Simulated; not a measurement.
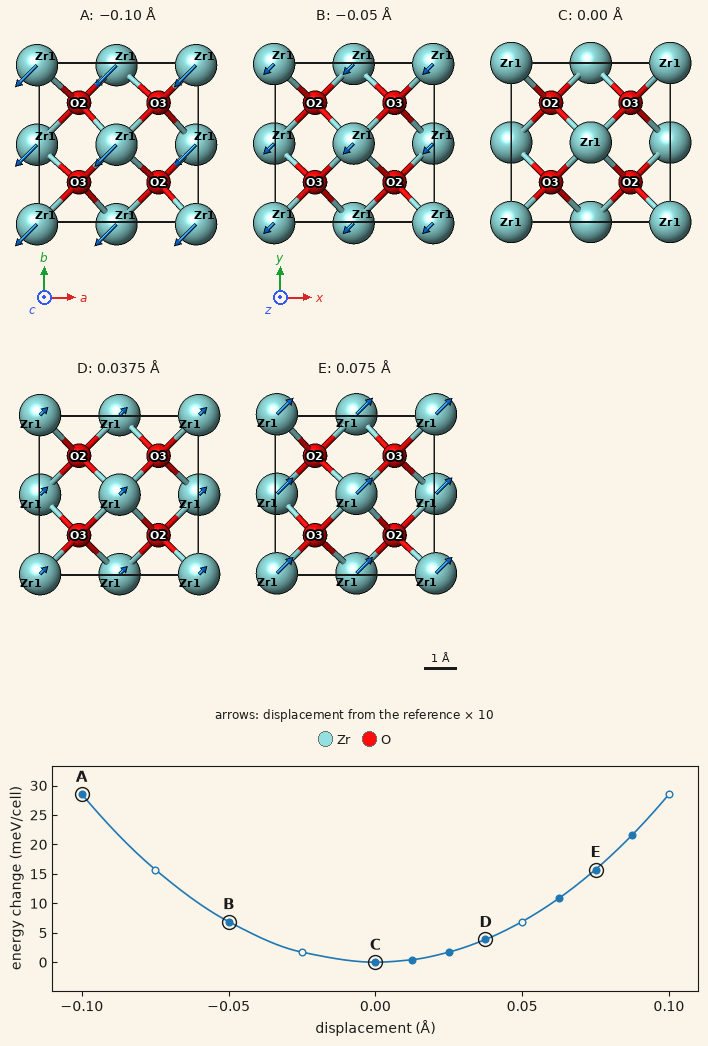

A scan of solid ZrO₂ (Fm-3m): the whole Zr sublattice is shifted rigidly, along Cartesian [1 1 0], all else fixed. The lettered frames are marked on the plot. Hollow markers are points alike by symmetry, not computed again. Style: ball-and-stick. Shown: the conventional cell (4 times the calculation's cell), along the c axis. Blue arrows: displacements from the reference. Lengths and directions refer to the drawn axes.

The calculation used DFT PBE, scalar-relativistic, plane waves, PAW. Settings: plane-wave cutoff 420 eV; k-point mesh 8 × 8 × 8; occupations gaussian; smearing width 0.05 eV; no spin polarisation. Energies (free energies at the smearing named) are counted from the cell as listed in its source, which wasn't relaxed.

What does the scan show?

Answer. The lowest computed point lies at the displacement 0.00 Å (0.0 meV/cell). At the ends of the scan the energy is 28.5 meV/cell (−0.10 Å) and 28.5 meV/cell (0.10 Å). The curvature at zero is about 5.5 eV/Å² per cell. The well is symmetric. At the highest point the shortest interatomic distance is 2.12 Å, against 2.19 Å in the reference. The distortion takes the space group from Fm-3m to Imm2.

Cost: 9 of the runs behind this (PBE single point; inputs of 3 atoms) needed 1.2 to 4.3 s of wall time each (median 3 s), on one thread of Arm Neoverse V2 or Intel Xeon at 2.7 GHz. Launch command: `dft run input.yaml --threads 1 --pin off --max-ram 2560MiB --backend cpu --events-out ev --progress --plain --runs-dir out`. The hosts were shared with other jobs. The program was a development build.
